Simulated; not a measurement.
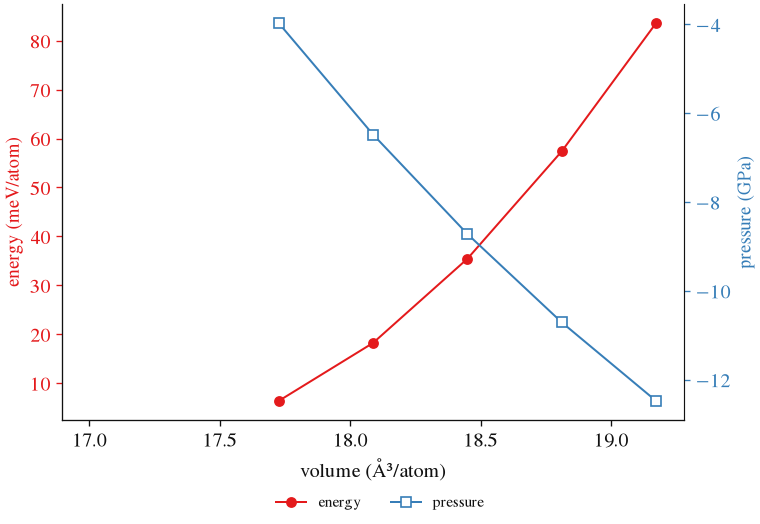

The plot gives the computed energy and pressure against volume for ZrS, space group Fm-3m (No. 225).

Starting cell:
```yaml
crystal:
  lattice:
    - [0.00000, 2.62500, 2.62500]
    - [2.62500, 0.00000, 2.62500]
    - [2.62500, 2.62500, 0.00000]
  atoms:
    - { symbol: Zr, position: [0.00000, 0.00000, 0.00000] }
    - { symbol: S, position: [0.50000, 0.50000, 0.50000] }
```

Method: plane-wave DFT, no spin polarisation; energies at scaled volumes of the given cell, shape and fractions fixed, counted from the fit's minimum, third-order Birch-Murnaghan fit. Level: PBEsol.

k mesh 9×9×9; occupations Fermi–Dirac; smearing width 0.05 eV; potentials built-in PAW; wave cutoff 420 eV; density cutoff 1680 eV.

The points at volume 17.00 Å³/atom and 17.36 Å³/atom are left out of the plot. What values does the calculation give there?

| volume (Å³/atom) | energy (meV/atom) | pressure (GPa) |
| --- | --- | --- |
| 17.00 | 1.39 | 2.00 |
| 17.36 | 0.50 | −1.16 |

A run of the PBEsol equation of state behind this (2 atoms in its input) needed 25 s of wall time on one thread of Intel Xeon at 2.3 GHz. The host was shared, and the program was a development build.
